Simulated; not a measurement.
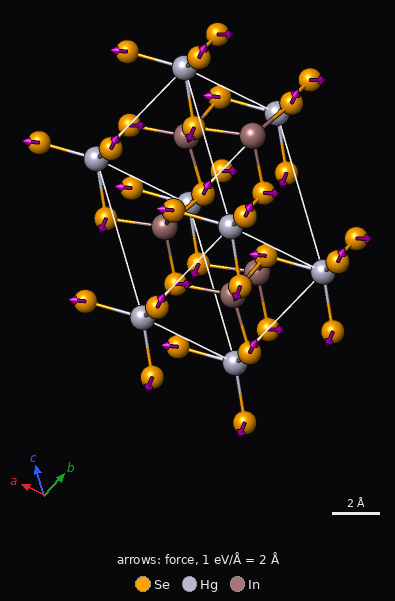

Starting geometry of solid In2HgSe4 (set up in I-4) with the computed forces as purple arrows. Style: ball-and-stick. Shown: the cell of the calculation, from a free direction.

The start goes back to a measured structure.

These are results of DFT, PAW plane waves, r2SCAN, not measurements. Settings: plane-wave cutoff 500 eV; k-point mesh 5 × 5 × 5; occupations fermi dirac; smearing width 0.1 eV; no spin polarisation; atoms relaxed in a fixed cell; at most 40 steps.

What follows when this structure is relaxed?

It isn't relaxed: the largest force vector, on Se atoms, is 0.43 eV/Å. The atoms end up moving mostly along the starting forces (cosine between the two patterns 0.97). Over 3 geometry steps the energy falls by 6.4 meV per atom. Largest force component: 0.4 eV/Å at the start, 0.003 eV/Å at the end. The largest moves, 0.055 Å, are those of Se atoms. In and Hg stay in place. The lattice vectors keep their values. Some distances before and after: Hg–Se 2.622 → 2.667 Å, In–Se 2.622 → 2.597 Å, In–Se 2.589 → 2.608 Å. The space group stays I-4 (No. 82). The run took 3.3 min on 2 threads of Arm Neoverse V1 (shared host), peak memory 1.1 GiB.
